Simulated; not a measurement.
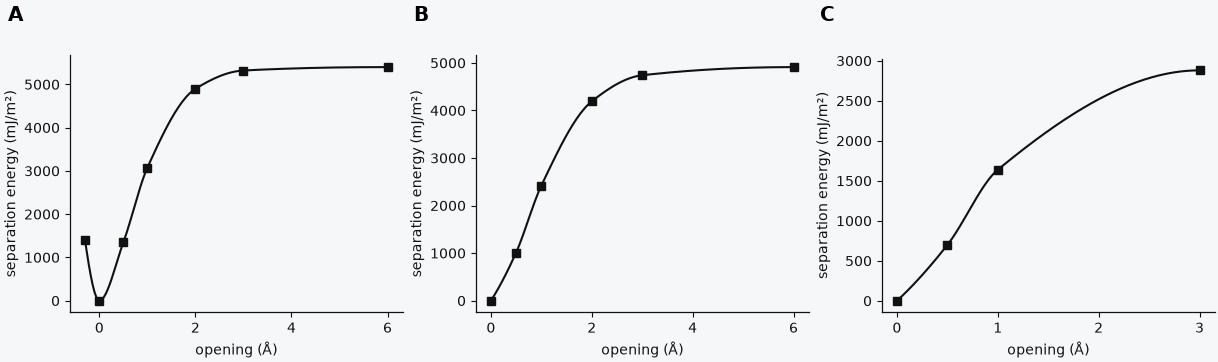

Each panel shows the separation energy against opening for one of these solids: CoSi₂, Fm-3m (No. 225), 12.8 Å³/atom; NiGe, Pnma (No. 62), 13.7 Å³/atom; Ru, P6_3/mmc (No. 194), 13.8 Å³/atom.

Calculation: rigid opening of a crystal across a plane by lengthening cell vector c along the normal, one cut a cell, unrelaxed, by plane-wave density functional theory with PAW datasets, free energies less that of the undisturbed cell; scalar-relativistic. Level: PBE, no spin polarisation.

Match the panels to the solids.

Answer. A is Ru (separation energy from 0.0 mJ/m² to 5399.3 mJ/m²); B is CoSi₂ (separation energy from 0.0 mJ/m² to 4911.7 mJ/m²); C is NiGe (separation energy from 0.0 mJ/m² to 2879.4 mJ/m²).

For CoSi₂, limits of the calculation: no spin polarisation, a magnetic state may lie lower.

For NiGe, limits of the calculation: no spin polarisation, a magnetic state may lie lower.

Timing: 17 of the runs behind this (PBE single point; inputs of 6 to 16 atoms) took 11 s to 2.7 min of wall time each (median 30 s), on 2 threads of various AMD EPYC, Arm Neoverse and Intel Xeon processors. The hosts were shared with other jobs. The program was a development build.
